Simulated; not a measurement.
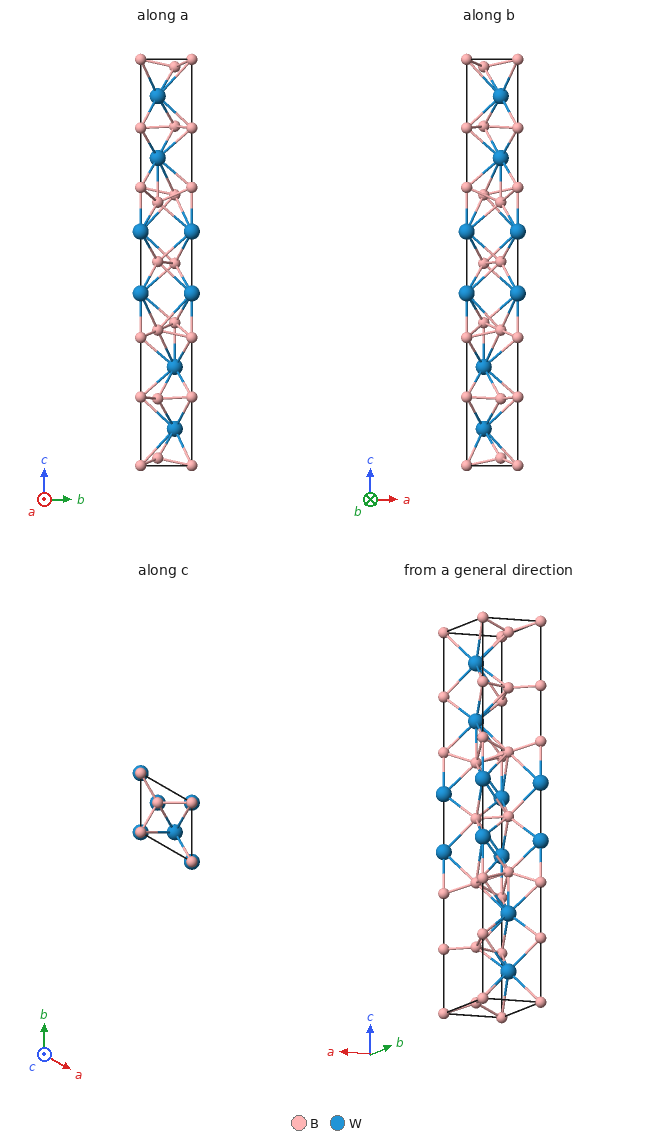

Figure: ball-and-stick view along the a axis, along the b axis, along the c axis and from a general direction. Thin lines show the conventional unit cell, with boundary atoms drawn in all their periodic places.

**What is the formula unit?**

B5W2. The cell holds 15 B, 6 W, counting shared atoms by their share.

**What lattice type does the structure have?**

Rhombohedral (trigonal R) lattice; the crystal system is trigonal.

Starting structure: a structure as deposited in the Crystallography Open Database. The geometry comes from a coarse first relaxation with DFT PBEsol, scalar-relativistic, plane waves, PAW.

Run time: the PBEsol cell relaxation behind this (7 atoms in its input) needed 6.5 s on 2 threads of AMD EPYC 9R45 (Zen 5), with a peak memory of 0.49 GiB. The host was shared with other jobs. The program was a development build.
